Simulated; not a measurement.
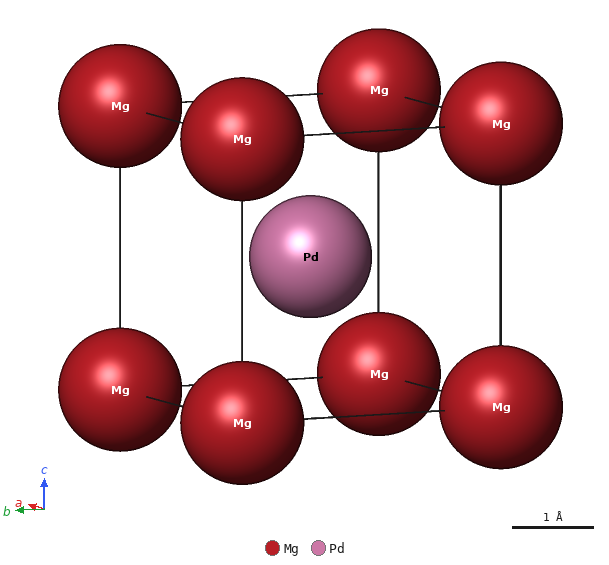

The structure above is drawn in spheres-only style and viewed from a general direction. The lines enclose the conventional unit cell; boundary atoms appear with their images.

The cell is given by a = 3.563 Å, b = 3.563 Å, c = 3.563 Å, α = 90.00°, β = 90.00°, γ = 90.00°.

Question: Which compound is drawn?

Answer: MgPd. The cell holds 1 Mg, 1 Pd, counting shared atoms by their share.

Question: Name the space group.

Answer: Pm-3m (No. 221), with Mg on 1a and Pd on 1b.

Question: Which textbook structure type do you recognise?

Answer: Caesium chloride (CsCl, B2) type.

The structure comes from a structure listed in the Materials Project. Earlier steps of the study may have refined or changed the cell and positions. It was the input of a calculation with the program.

At this level of theory the cell isn't at rest (stretched, at -13 GPa), so its distances can differ from those at equilibrium, the more so the softer the solid.

Time and hardware: the PBE single point behind this (2 atoms in its input) needed 5.1 s on one thread (processor not recorded). Launch command: `dft run input.yaml --threads 1 --pin off --max-ram 1331MiB --backend cpu --events-out ev --progress --plain --runs-dir out`. The program was a development build.
